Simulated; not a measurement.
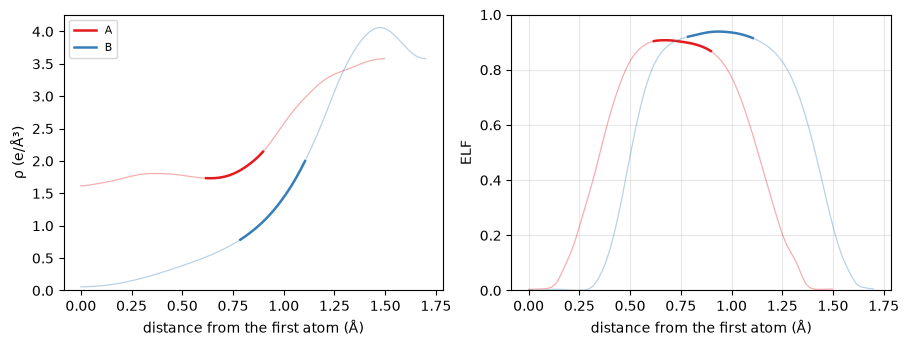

*BeCN₂. Valence pseudo-density and ELF along straight lines between neighbouring atoms. Thin, pale parts lie inside the atomic spheres.*

Space group I-42d; a structure from a database of computed crystals, not necessarily the ambient phase.

All numbers below come from DFT PBE, scalar-relativistic, plane waves, PAW.

In a PAW calculation such maps are meaningful between the atoms, not at the nuclei.

```cif
data_structure
_symmetry_space_group_name_H-M 'P 1'
_symmetry_Int_Tables_number 1
_cell_length_a 3.7654
_cell_length_b 3.7654
_cell_length_c 6.9815
_cell_angle_alpha 90.000
_cell_angle_beta 90.000
_cell_angle_gamma 90.000
_cell_volume 98.99
loop_
_atom_site_label
_atom_site_type_symbol
_atom_site_fract_x
_atom_site_fract_y
_atom_site_fract_z
_atom_site_occupancy
Be1 Be 0.00000 0.00000 0.00000 1
Be2 Be 0.50000 0.50000 0.50000 1
Be3 Be 0.00000 0.50000 0.25000 1
Be4 Be 0.50000 0.00000 0.75000 1
C1 C 0.00000 0.00000 0.50000 1
C2 C 0.50000 0.50000 0.00000 1
C3 C 0.50000 0.00000 0.25000 1
C4 C 0.00000 0.50000 0.75000 1
N1 N 0.29576 0.25000 0.12500 1
N2 N 0.79576 0.75000 0.62500 1
N3 N 0.75000 0.20424 0.37500 1
N4 N 0.25000 0.70424 0.87500 1
N5 N 0.25000 0.79576 0.37500 1
N6 N 0.75000 0.29576 0.87500 1
N7 N 0.20424 0.25000 0.62500 1
N8 N 0.70424 0.75000 0.12500 1
```

### Which curve belongs to which contact (Be–N and C–N)? The first atom named is at distance zero.

Curve A: C–N (1.50 Å): ρ at the midpoint is about 1.8 e/Å³; the ELF peaks at about 0.90 between the atoms; a covalent bond. Curve B: Be–N (1.70 Å): ρ is about 0.93 e/Å³ halfway; the ELF peaks at about 0.95 between the atoms; a polar covalent bond.

Time and hardware: the PBE cell relaxation behind this (8 atoms in its input) took 11 s of wall time on 4 threads (processor not recorded). The command was `dft run input.yaml --threads 4 --pin off --max-ram 9216MiB --backend cpu --events-out ev --progress --plain --runs-dir out`. The program was a development build.
